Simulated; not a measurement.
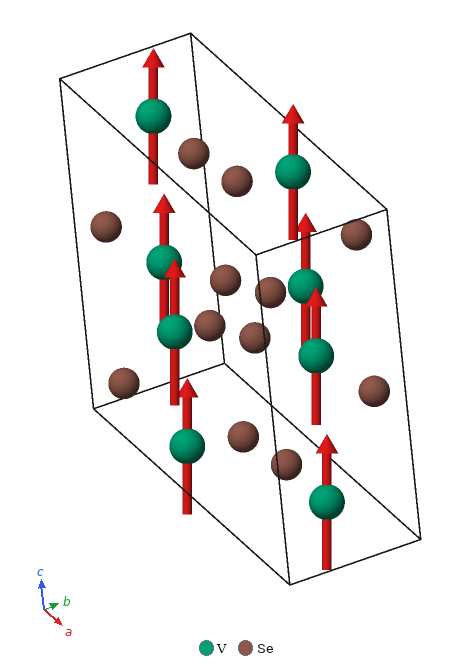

An orthographic spheres-only view of the structure, slightly off an axis. The frame is the cell (the run's own, in a reduced setting); atoms at its boundary are shown with their periodic copies. Arrows are the site magnetic moments above 0.25 μB (those induced on non-metal atoms are left out); longer means larger, and red and blue are up and down (without spin-orbit coupling the axis itself is arbitrary).

This is the state reached for V$_{5}$Se$_{8}$. Run with an electronic-structure code, DFT PBE, scalar-relativistic, plane waves, PAW and these settings: wavefunction cutoff 420 eV, k-points about 0.17 Å⁻¹ apart, Gaussian smearing of 0.1 eV, collinear spins.

Question: Name the magnetic order and give the moments.

Answer: Ferromagnetic (within this cell). Site moments: 5 V +1.4 to +1.8 μB. The net spin moment of the whole cell is 8.3 μB, including what lies between the atoms and on sites without an arrow.

Provenance: a structure listed in the Materials Project. What is shown is the relaxed result from DFT PBE, scalar-relativistic, plane waves, PAW.

Run time: a run of the PBE cell relaxation behind this (13 atoms in its input) took 5.2 min of wall time on 8 threads of Arm Neoverse V1, with a peak memory of 5 GiB. The host was shared with other jobs. The program was a development build.
